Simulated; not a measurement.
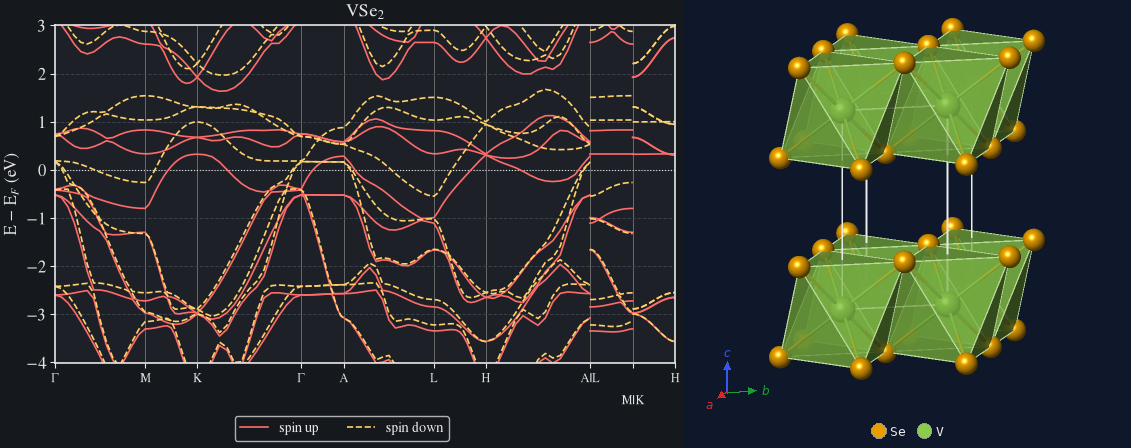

Band structure, beside the structure. Energies are counted from the Fermi level.

The material is CdI2-type VSe2, space group P-3m1, 3 atoms in the cell; a = 3.355 Å, c = 6.134 Å (hexagonal axes).

BLYP, built-in PAW, collinear spin, ferromagnetic start, no spin-orbit coupling, 9×9×5 k mesh, 420 eV cutoff, Fermi-Dirac smearing of 0.05 eV.

> Does this material conduct, going by its bands?

A metal: 1 spin-up and 3 spin-down bands cross the Fermi level along this path.

> Which levels at M lie nearest to the Fermi level?

At M the nearest levels lie 0.26 eV below and 0.33 eV above the Fermi level.

> On which lines of the path do bands cross the Fermi level?

Bands cross the Fermi level on Γ–M, M–K, K–Γ, Γ–A, A–L, L–H and H–A, and not on L–M and K–H.

The run ends ferromagnetic, with 0.67 μB a cell. Spin-orbit coupling is left out, which matters for Se. The magnetic state is the one that this start led to; another may lie lower. The PAW data sets were made with another functional. The cell is at 8 GPa in this functional.

Time and hardware: the BLYP band structure behind this (3 atoms in its input) needed 10 s of wall time on 2 threads of Intel Xeon Platinum 8488C (Sapphire Rapids), with a peak memory of 0.52 GiB. The host was shared, and the program was a development build.
